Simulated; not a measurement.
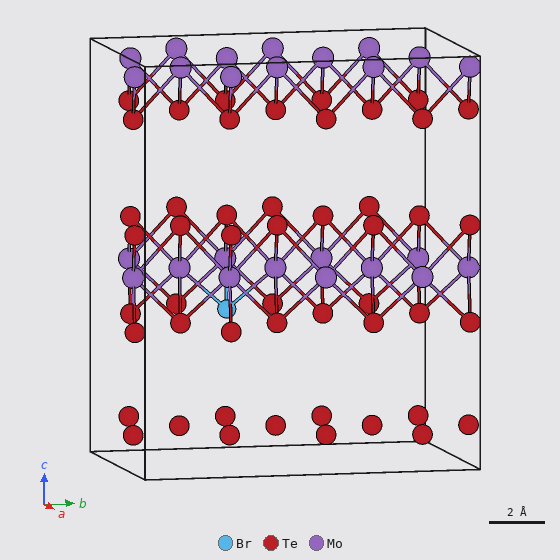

The crystal in a ball-and-stick representation, seen slightly off an axis. Atoms at the boundary of the supercell (the box) are drawn once for each face, edge or corner they touch. The host is Te₂Mo, in a cell of 66 sites, and the cell is neutral.

> How does this supercell depart from the perfect host?

Bromine on a tellurium site (a substitutional impurity). It is bonded to three Mo in a trigonal pyramidal arrangement at about 2.6 Å.

Calculation details: unnamed code, DFT PBE, scalar-relativistic, plane waves, PAW; a basis cut at 420 eV, a 2×2×2 mesh of k-points, Gaussian smearing of 0.01 eV, collinear spins.

> Is there a net spin in the supercell?

Yes, a net moment of 1.0 μB per cell in this solution.

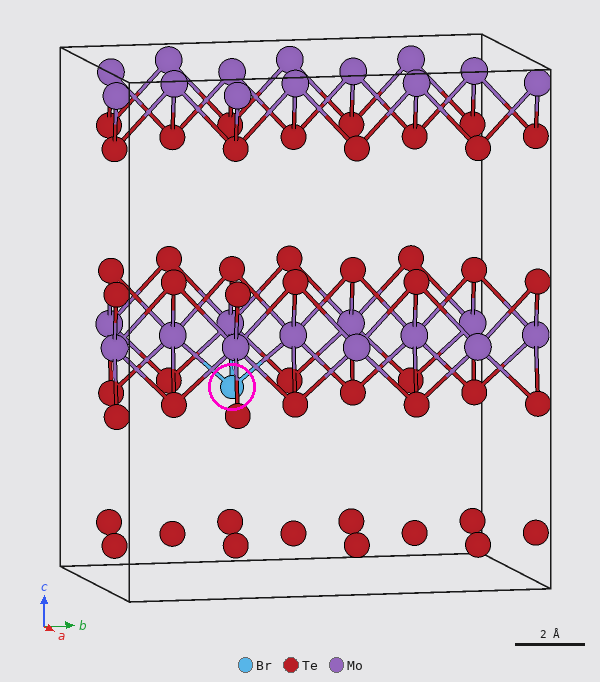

The same cell with a ring at the defect's site.

The atoms were relaxed in the host's cell with the program, DFT PBE, scalar-relativistic, plane waves, PAW.

Timing: the PBE relaxation behind this (66 atoms in its input) took 33 min (wall time) on 8 threads of Intel Xeon 6975P-C (Granite Rapids), with a peak memory of 12 GiB. The machine was shared with other jobs. The program was a development build.
